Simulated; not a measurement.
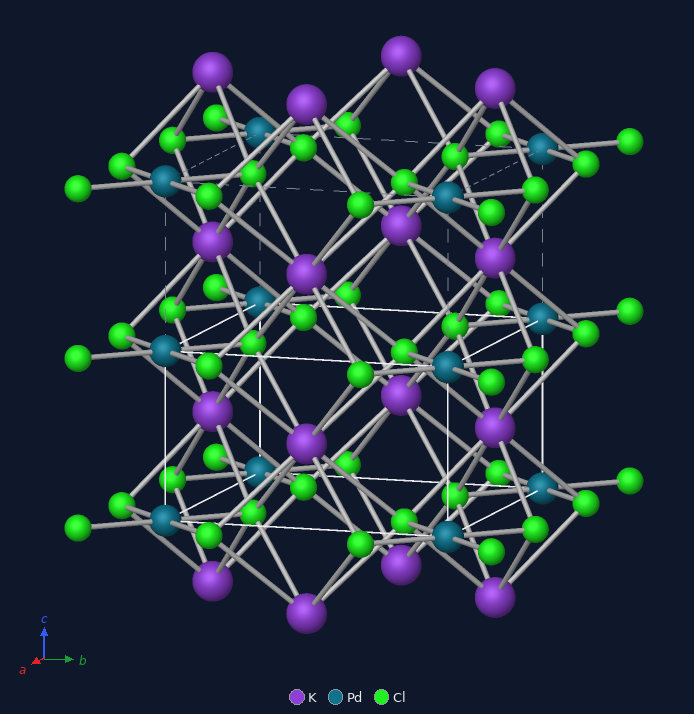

We look at a ball-and-stick model of the crystal slightly off an axis. A block of 1×1×2 cells is shown, with one conventional unit cell in solid outline. Bonded atoms from the next cells complete the picture.

K₂PdCl₄, space group P4/mmm (No. 123), a = 7.07 Å, b = 7.07 Å, c = 4.09 Å, α = 90.00°, β = 90.00°, γ = 90.00°.

Results below were computed with an electronic-structure code, DFT, PBE0, plane waves, PAW; the settings were cutoff 420 eV, 2×2×4 k-points, no spin polarisation.

> Is the electronic structure metallic or gapped?

An insulator at this level, with a gap of 3.92 eV, indirect; the smallest direct gap is 3.93 eV.

> Give the pressure and its sign.

The computed pressure is 0.2 GPa (compressed: it would expand).

The starting point was a structure as deposited in the Crystallography Open Database. Earlier steps of the study may have refined or changed the cell and positions. The program was used for an electronic-structure calculation on it.

The PBE0 single point behind this (7 atoms in its input) took 91 s of wall time on one NVIDIA H100 GPU, with 2 threads of AMD EPYC 7R13 (Zen 3). The host was shared, and the program was a development build.
